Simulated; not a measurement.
This input was run:

```
crystal:
  lattice:
    - [2.36666163, 1.36639628, 5.17065733]
    - [-2.36666163, 1.36639628, 5.17065733]
    - [0.0, -2.73278264, 5.17065733]
  atoms:
    - { symbol: Mn, position: [0.0, 0.0, 0.0], spin: 4.5 }
    - { symbol: Mn, position: [0.5, 0.5, 0.5], spin: 4.5 }
    - { symbol: C, position: [0.25, 0.25, 0.25] }
    - { symbol: C, position: [0.75, 0.75, 0.75] }
    - { symbol: O, position: [0.5195, 0.9805, 0.25] }
    - { symbol: O, position: [0.25, 0.5195, 0.9805] }
    - { symbol: O, position: [0.9805, 0.25, 0.5195] }
    - { symbol: O, position: [0.4805, 0.0195, 0.75] }
    - { symbol: O, position: [0.75, 0.4805, 0.0195] }
    - { symbol: O, position: [0.0195, 0.75, 0.4805] }
kpoints:
  mp_grid: { grid: [5, 5, 5], shift: [0, 0, 0] }
magnetization:
  spin_polarized: true
scf:
  occupations: { method: gaussian, width: 0.023 }
  lower_state_search: "off"
  max_iter: 200
hamiltonian:
  pseudopotentials: { kind: paw }
  xc: pbe
  hubbard:
    projectors: all-electron-ortho-atomic
    sites: [{ species: Mn, l: d, u_eff: 1.58 }]
basis:
  ecutwfc: 420
  fft_grid_basis: typed
output:
  forces: true
  stress: true
  eigenvalues: true
  bader: true
  populations: true
  elf: true
  write_potential: true
  volumetric_format: npy
  dos:
    e_range: [-12, 8]
    de: 0.05
    projected: { site_lists: { C: [C], Mn: [Mn], O: [O] } }
checkpoint:
  read: saved_state
```

How will the Mn d shell be filled?

Counting eigenvalues over 0.6 as filled, Mn has 5 filled d states (d⁵), 5 up and 0 down, high spin; the eigenvalues sum to 5.2. The small eigenvalues come from mixing with neighbours' orbitals.

This magnetic state lies 6 meV an atom above the lowest one found. The atoms aren't at rest in this cell (largest force 1.0 eV/Å), so the relaxed material can differ. The cell is at 11 GPa in this functional.

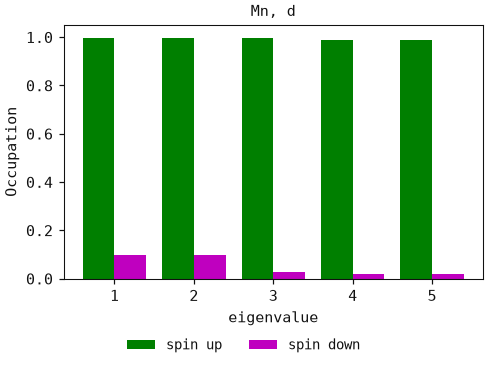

Eigenvalues of the local occupation matrix of the d shell (Löwdin-orthogonalised atomic projectors).

The picture comes from a calculation with the program.

Timing: the run behind this (10 atoms in its input) needed 56 s of wall time on 2 threads (processor not recorded). The program was a development build.
